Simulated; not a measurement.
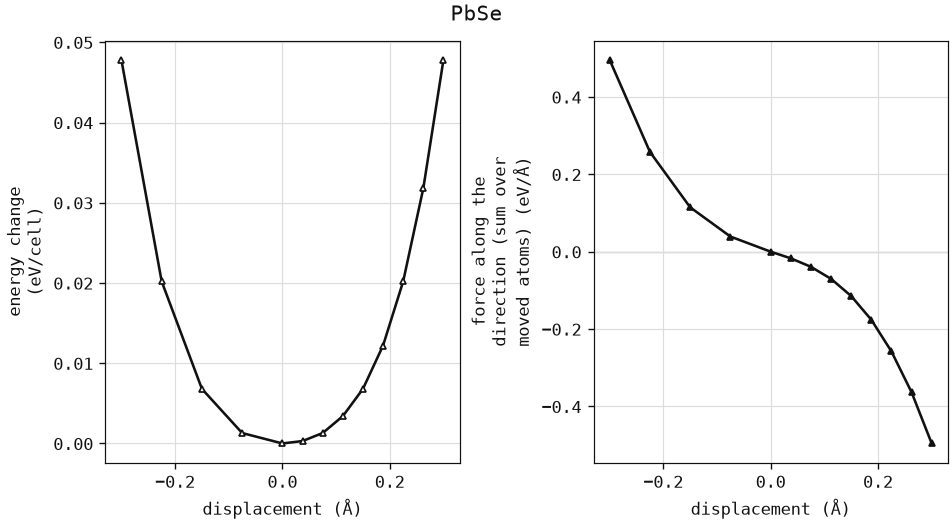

The plot gives the computed energy change and force along the direction (sum over moved atoms) against displacement for PbSe, space group Fm-3m (No. 225).

Starting cell:
```xyz
2
Lattice="0.0000 3.0621 3.0621 3.0621 0.0000 3.0621 3.0621 3.0621 0.0000" Properties=species:S:1:pos:R:3 pbc="T T T"
Pb    0.0000    0.0000    0.0000
Se    3.0621    3.0621    3.0621
```

Computed with an electronic-structure code: all atoms of one element of a crystal moved along a line, all else fixed, by plane-wave density functional theory with PAW datasets, free energies less that of the undisturbed cell; scalar-relativistic. Level: r2SCAN, no spin polarisation.

- wave cutoff: 500 eV
- k mesh: 10×10×10
- occupations: Gaussian
- smearing width: 0.05 eV
- k shift: (0, 0, 0) (mesh steps)
- start: as given
- moved element: Se
- direction: (1, 0, 0) (Cartesian unit vector)

The points at displacement −0.225, −0.075, 0.15 and 0.3 follow from computed ones by symmetry.

Question: Where does the curve of the energy change have its lowest point?

Answer: The lowest computed point is at displacement 0.0000 Å (0.0000 eV/cell), and no other minimum shows.

Question: What does the force along the direction (sum over moved atoms) do across the range?

Answer: It falls from 0.4958 eV/Å at displacement −0.3000 Å to −0.4958 eV/Å at 0.3000 Å, and changes sign near 0.000 Å.

Keep in mind: reference crystal is not relaxed.

Cost: 9 of the runs behind this (r2SCAN single point; inputs of 2 atoms) took 9.7 to 36 s of wall time each (median 27 s), on one thread of Arm Neoverse V1. Launch command: `dft run input.yaml --threads 1 --pin off --max-ram 2560MiB --backend cpu --events-out ev --progress --plain --runs-dir out`. The hosts were shared, and the program was a development build.
